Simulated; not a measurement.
## Run report: BaCu₁₃, single-point calculation (part 1 of 2)

The run: single-point calculation of BaCu₁₃ (28 atoms in the cell). Method and program: DFT r2SCAN, scalar-relativistic, plane waves, PAW, no spin polarisation.

The structure derives from a Materials Project entry.

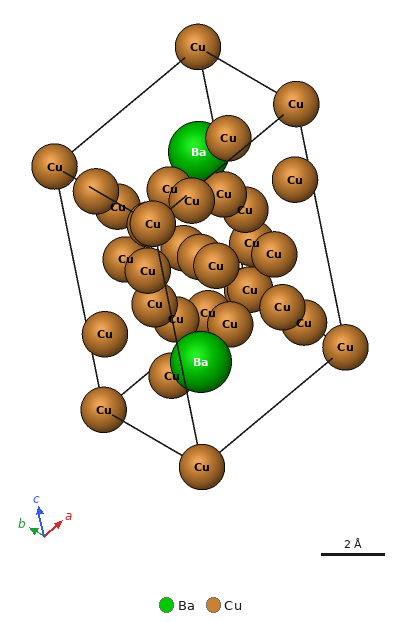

Figure 1. The structure as given in the input (spheres-only view of the cell of the calculation, seen slightly off an axis). An atom can appear more than once, as a periodic image.

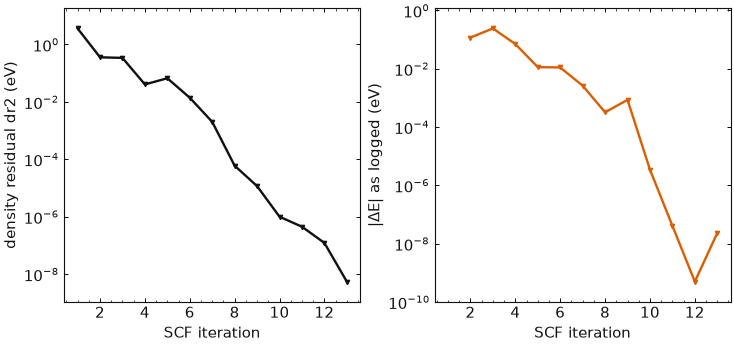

Figure 2. Convergence of the self-consistent field: density residual dr2 and size of the energy change against the SCF iteration. The residual falls almost steadily, with no more than small rises.

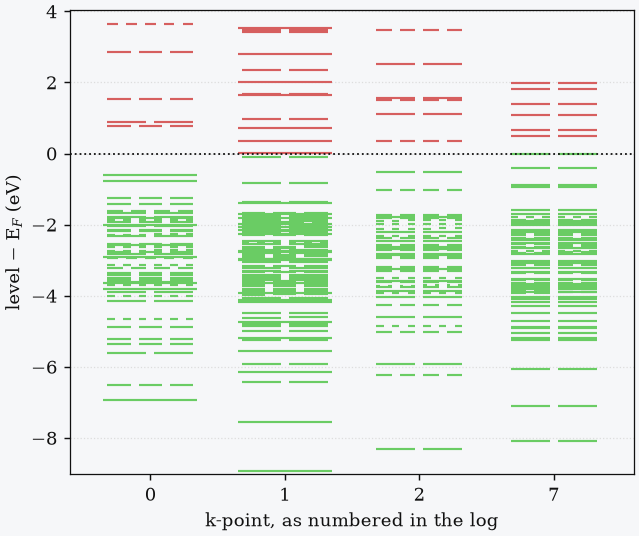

Figure 3. Kohn–Sham levels near the Fermi level (dotted) at the few k-points that the log prints; levels within 0.02 eV of each other stand side by side. The system is metallic on the full mesh.

The input and output of the run follow.

Input:
```yaml
crystal:
  lattice:
    - [0.0, 5.8032954561, 5.8032954561]
    - [5.8032954561, 0.0, 5.8032954561]
    - [5.8032954561, 5.8032954561, 0.0]
  atoms:
    - { symbol: Ba, position: [0.25, 0.25, 0.25] }
    - { symbol: Ba, position: [0.75, 0.75, 0.75] }
    - { symbol: Cu, position: [0.5, 0.5, 0.5] }
    - { symbol: Cu, position: [0.0, 0.0, 0.0] }
    - { symbol: Cu, position: [0.79400094, 0.43491617, 0.56508383] }
    - { symbol: Cu, position: [0.29400094, 0.70599906, 0.06508383] }
    - { symbol: Cu, position: [0.06508383, 0.93491617, 0.29400094] }
    - { symbol: Cu, position: [0.29400094, 0.93491617, 0.70599906] }
    - { symbol: Cu, position: [0.93491617, 0.29400094, 0.06508383] }
    - { symbol: Cu, position: [0.93491617, 0.70599906, 0.29400094] }
    - { symbol: Cu, position: [0.06508383, 0.29400094, 0.70599906] }
    - { symbol: Cu, position: [0.56508383, 0.43491617, 0.20599906] }
    - { symbol: Cu, position: [0.20599906, 0.43491617, 0.79400094] }
    - { symbol: Cu, position: [0.43491617, 0.20599906, 0.56508383] }
    - { symbol: Cu, position: [0.20599906, 0.79400094, 0.56508383] }
    - { symbol: Cu, position: [0.43491617, 0.56508383, 0.79400094] }
    - { symbol: Cu, position: [0.56508383, 0.79400094, 0.43491617] }
    - { symbol: Cu, position: [0.79400094, 0.20599906, 0.43491617] }
    - { symbol: Cu, position: [0.79400094, 0.56508383, 0.20599906] }
    - { symbol: Cu, position: [0.06508383, 0.70599906, 0.93491617] }
    - { symbol: Cu, position: [0.70599906, 0.29400094, 0.93491617] }
    - { symbol: Cu, position: [0.70599906, 0.93491617, 0.06508383] }
    - { symbol: Cu, position: [0.29400094, 0.06508383, 0.93491617] }
    - { symbol: Cu, position: [0.93491617, 0.06508383, 0.70599906] }
    - { symbol: Cu, position: [0.70599906, 0.06508383, 0.29400094] }
    - { symbol: Cu, position: [0.56508383, 0.20599906, 0.79400094] }
    - { symbol: Cu, position: [0.43491617, 0.79400094, 0.20599906] }
    - { symbol: Cu, position: [0.20599906, 0.56508383, 0.43491617] }
basis:
  ecutwfc: 500
kpoints:
  mp_grid: { grid: [4, 4, 4] }
hamiltonian:
  xc: r2scan
scf:
  occupations: { method: gaussian, width: 0.1 }
output:
  forces: true
  stress: true
  eigenvalues: true
```

Launch command:
```bash
dft run input.yaml --threads 8 --pin off --max-ram 22528MiB --backend cpu --events-out ev --progress --plain --runs-dir out
```

Output:
```
Engine: dft, aarch64-unknown-linux-gnu
Pseudopotentials: kind: paw
Pseudopotential: Ba, paw, valence charge 10, recommended cutoff 500 eV (meta_gga), Ba.paw
Pseudopotential: Cu, paw, valence charge 19, recommended cutoff 500 eV (meta_gga), Cu.paw
Functional definition: r2SCAN
  parameter k0 = 0.174
  parameter k1 = 0.065
  parameter a1 = 4.9479
  exchange = r2scan_x(k0 = k0, k1 = k1, a1 = a1)
  correlation = r2scan_c
Crystal: 28 atoms, lattice volume = 390.890 Å³
Basis set: ecut = 500 eV, 9841 PW (Γ), exchange–correlation on 240×240×240 points (64 copies of the dense FFT grid, shifted against one another)
Bands: 309, of which v1, the nominal top of the filled ones, is band 257 counted from 1 (256 counted from 0)
Symmetry: 48 space group operations
Space group: Fm-3c (ITA 226), of the structure as read, at distance tolerance 7.3e-5 Å
k-points: 8 of 64
Non-local potential: Ba, projectors of the file, l = 0: 3, l = 1: 2, l = 2: 2, l = 3: 2
Non-local potential: Cu, projectors of the file, l = 0: 3, l = 1: 2, l = 2: 3, l = 3: 1
PAW form: soft (Blöchl's): semilocal exchange-correlation on the pseudo side does not see the compensation charge
PAW frozen core: Ba, regenerated for the run's functional (the file was generated under x = pbe(κ = 0.804, μ = 0.2195149727645171), c = pbe(β = 0.06672455060314922))
PAW frozen core: Cu, regenerated for the run's functional (the file was generated under x = pbe(κ = 0.804, μ = 0.2195149727645171), c = pbe(β = 0.06672455060314922))
PAW one-centre angular grid: Ba, 302 points (default); XC on 160 Gauss nodes
PAW one-centre angular grid: Cu, 590 points (default); XC on 160 Gauss nodes
Initial density: superposition of atomic densities (neutral atoms: chi_scale 0, normalization atom), corrected by the library's trained network
Initial wavefunctions: pseudopotential atomic-orbital guess
Functional: x = r2scan, c = r2scan; τ floored in thin density (d = 2e-4 eV/Å³)
SCF iter   1: F=—  HF=-184341.866464 eV  |F-HF|=—  |Δ(HF+E_count)|=         —  Δρ=3.86e-2  dr2=3.60e0  dr2_τ=3.14e-2  ethr=1.77e-3  ⟨swp⟩=5.0  Hψ=9717  notcnv=0  defer=211
preconditioner: auto → Kerker (q_TF=auto, 2.856 Å⁻¹)  [metal: Δε(μ)=0.030 eV  Ē_g=9.905 eV  σ=0.100 eV  W_gap=0.17  n_scr=168 (ndim 8)  ℏωp=32.9 eV  f_vac=0.000  D(μ)=13.93/eV (n_scr^D=112)]
SCF iter   2: F=—  HF=-184341.748993 eV  |F-HF|=—  |Δ(HF+E_count)|=   1.17e-1  Δρ=1.49e-2  dr2=3.56e-1  dr2_τ=3.49e-2  ethr=7.00e-4  ⟨swp⟩=2.0  Hψ=4741  notcnv=0  defer=335
SCF iter   3: F=—  HF=-184341.508807 eV  |F-HF|=—  |Δ(HF+E_count)|=   2.40e-1  Δρ=9.30e-3  dr2=3.39e-1  dr2_τ=1.40e-3  ethr=6.94e-5  ⟨swp⟩=2.8  Hψ=4388  notcnv=0  defer=335
SCF iter   4: F=—  HF=-184341.438771 eV  |F-HF|=—  |Δ(HF+E_count)|=   7.00e-2  Δρ=1.80e-3  dr2=4.04e-2  dr2_τ=3.67e-4  ethr=6.60e-5  ⟨swp⟩=1.0  Hψ=2848  notcnv=0  defer=335
SCF iter   5: F=—  HF=-184341.450049 eV  |F-HF|=—  |Δ(HF+E_count)|=   1.13e-2  Δρ=4.62e-3  dr2=6.63e-2  dr2_τ=2.75e-4  ethr=7.85e-6  ⟨swp⟩=3.0  Hψ=4507  notcnv=0  defer=335
SCF iter   6: F=—  HF=-184341.439068 eV  |F-HF|=—  |Δ(HF+E_count)|=   1.10e-2  Δρ=1.54e-3  dr2=1.39e-2  dr2_τ=6.46e-5  ethr=7.85e-6  ⟨swp⟩=2.0  Hψ=4218  notcnv=0  defer=335
SCF iter   7: F=—  HF=-184341.436460 eV  |F-HF|=—  |Δ(HF+E_count)|=   2.61e-3  Δρ=6.70e-4  dr2=2.01e-3  dr2_τ=1.43e-5  ethr=2.70e-6  ⟨swp⟩=2.0  Hψ=3877  notcnv=0  defer=335
SCF iter   8: F=—  HF=-184341.436779 eV  |F-HF|=—  |Δ(HF+E_count)|=   3.19e-4  Δρ=1.19e-4  dr2=5.96e-5  dr2_τ=8.82e-7  ethr=3.90e-7  ⟨swp⟩=2.0  Hψ=3993  notcnv=0  defer=335
SCF iter   9: F=—  HF=-184341.435926 eV  |F-HF|=—  |Δ(HF+E_count)|=   8.53e-4  Δρ=5.72e-5  dr2=1.16e-5  dr2_τ=1.15e-7  ethr=1.16e-8  ⟨swp⟩=2.0  Hψ=4080  notcnv=0  defer=335
SCF iter  10: F=—  HF=-184341.435929 eV  |F-HF|=—  |Δ(HF+E_count)|=   3.42e-6  Δρ=1.76e-5  dr2=9.97e-7  dr2_τ=1.56e-8  ethr=2.25e-9  ⟨swp⟩=2.0  Hψ=3959  notcnv=0  defer=335
SCF iter  11: F=—  HF=-184341.435929 eV  |F-HF|=—  |Δ(HF+E_count)|=   4.07e-8  Δρ=1.21e-5  dr2=4.47e-7  dr2_τ=2.38e-9  ethr=1.94e-10  ⟨swp⟩=2.6  Hψ=4293  notcnv=0  defer=335
SCF iter  12: F=—  HF=-184341.435929 eV  |F-HF|=—  |Δ(HF+E_count)|=  4.95e-10  Δρ=6.32e-6  dr2=1.22e-7  dr2_τ=1.01e-9  ethr=8.71e-11  ⟨swp⟩=2.0  Hψ=2886  notcnv=0  defer=335
SCF iter  13: F=-184341.435929 eV  HF=-184341.435929 eV  |F-HF|=3.00e-9  |Δ(HF+E_count)|=   2.31e-8  Δρ=1.40e-6  dr2=5.47e-9  dr2_τ=7.25e-11  ethr=1.95e-11  ⟨swp⟩=12.4  Hψ=14010  notcnv=0
SCF 1 converged in 13 iterations: F = -184341.435929 eV  dr2 = 5.47e-9
  greatest PAW one-centre occupation: 1.000 electrons in one spin orbital (limit 2), on the Cu atom at site 27 (counted from 0), in its partial waves of l = 0
SCF converged after 13 iterations
Free energy (F): -184341.435929 eV
Harris-Foulkes:  -184341.435929 eV  (|F-HF|=3.00e-9)
Internal energy: -184341.368890 eV  (E = F + TS)
E sigma→0 (E₀):  -184341.402410 eV
Entropy (-TS):   -0.067039 eV (-2.394 meV/atom)
Fermi energy:    14.926856 eV
--- Per-component energies (eV) ---
  E_band       = -10846.272635
  E_kinetic    = 8140.592926
  E_local      = -128671.167785  (includes V_loc(G=0)·N_el)
  E_nonlocal   = 10389.470469
  E_hartree    = 57713.162581
  E_xc         = -2491.015165
  E_vxc        = -3535.295558  (∫ρ·V_xc dr)
  E_paw        = -54137.175485  (= ΣΔE_a)
  E_vpaw       = -12845.206983  (= ΣTr[D̂ρ^β])
  E_aug_tail   = 0.003849  (compensation charges beyond the density's cutoff)
  E_vtau       = 248.990461  (kinetic-family band-sum trace: ∫τ·v_τ [+ j·A + Jᵃ·Aᵃ] dr)
  E_ewald      = -75277.552304
  E_core_change = -7.687976  (= ΣΔE_core)
  E_smearing   = -0.067039  (= −TS)
  E_closure    = -0.000000  (closes the sum)
  Σ components = -184341.435929   (vs F -184341.435929, Δ=0.00e0)
--- Forces (eV/Å), atoms counted from 1 ---
  atom   1  Ba     0.00000000     0.00000000     0.00000000
  atom   2  Ba     0.00000000     0.00000000    -0.00000000
  atom   3  Cu     0.00000000    -0.00000000     0.00000000
  atom   4  Cu     0.00000000    -0.00000000    -0.00000000
  atom   5  Cu    -0.00000000    -0.02343048    -0.00983287
  atom   6  Cu     0.00983287    -0.02343048    -0.00000000
  atom   7  Cu    -0.00983287    -0.02343048     0.00000000
  atom   8  Cu     0.02343048     0.00000000    -0.00983287
  atom   9  Cu    -0.02343048     0.00000000    -0.00983287
  atom  10  Cu     0.00000000    -0.00983287     0.02343048
  atom  11  Cu    -0.00000000     0.00983287    -0.02343048
  atom  12  Cu     0.02343048     0.00983287    -0.00000000
  atom  13  Cu    -0.00983287    -0.00000000     0.02343048
  atom  14  Cu     0.00983287     0.00000000     0.02343048
  atom  15  Cu    -0.02343048     0.00983287     0.00000000
  atom  16  Cu    -0.02343048    -0.00983287     0.00000000
  atom  17  Cu    -0.00983287    -0.00000000    -0.02343048
  atom  18  Cu     0.02343048    -0.00983287    -0.00000000
  atom  19  Cu     0.00983287    -0.00000000    -0.02343048
  atom  20  Cu     0.02343048    -0.00000000     0.00983287
  atom  21  Cu    -0.00983287     0.02343048     0.00000000
  atom  22  Cu    -0.00000000     0.00983287     0.02343048
  atom  23  Cu     0.00000000    -0.00983287    -0.02343048
  atom  24  Cu     0.00983287     0.02343048     0.00000000
  atom  25  Cu    -0.02343048    -0.00000000     0.00983287
  atom  26  Cu    -0.00000000    -0.02343048     0.00983287
  atom  27  Cu    -0.00000000     0.02343048    -0.00983287
  atom  28  Cu     0.00000000     0.02343048     0.00983287
  max |Σ_I F_I| component: 2.43e-17 eV/Å
--- Stress (GPa, compression-positive) ---
       -0.155281      -0.000000       0.000000
       -0.000000      -0.155281      -0.000000
        0.000000       0.000000      -0.155281
  P = ⅓ Tr σ = -0.1553 GPa (-1.553 kbar)
--- Band table (eV; the first three rows and the last of 8) ---
```

Run time: the r2SCAN single point behind this (28 atoms in its input) needed 33 s (wall time) on 8 threads of Arm Neoverse V2, with a peak memory of 5.7 GiB. The host was shared, so the time is rough. The program was a development build.
